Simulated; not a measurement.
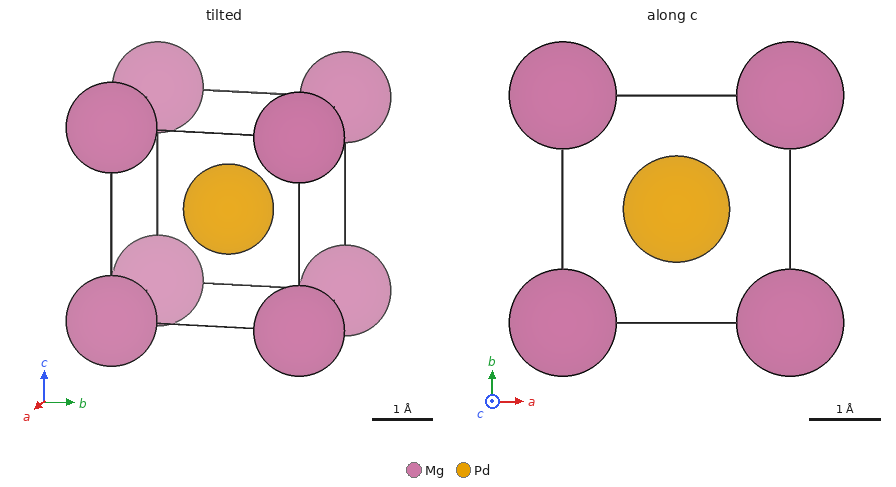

This spheres-only model is shown slightly off an axis and along the c axis. The frame is the unit cell; atoms at its boundary are shown with their periodic copies.

Cell parameters: a = 3.24 Å, b = 3.24 Å, c = 3.32 Å, α = 90.00°, β = 90.00°, γ = 90.00°.

**Formula?**

MgPd. The cell holds 1 Mg, 1 Pd, counting shared atoms by their share.

**Which symmetric structure lies closest to this one?**

Strictly the space group is P4/mmm (No. 123, within 0.01 Å). It is a distorted form of a primitive cubic structure, space group Pm-3m (No. 221) within 0.25 Å: caesium chloride (CsCl, B2) type.

The structure was taken from a structure as deposited in the Crystallography Open Database. The cell was then strained or its atoms displaced on purpose. The program was used for an electronic-structure calculation on it.

At this level of theory the run's own cell isn't at rest (stretched, at -9 GPa), so its distances can differ from those at equilibrium, the more so the softer the solid.

The PBEsol single point behind this (2 atoms in its input) took 12 s (wall time) on one thread of Arm Neoverse V2, with a peak memory of 0.44 GiB. The host was shared with other jobs. The program was a development build.
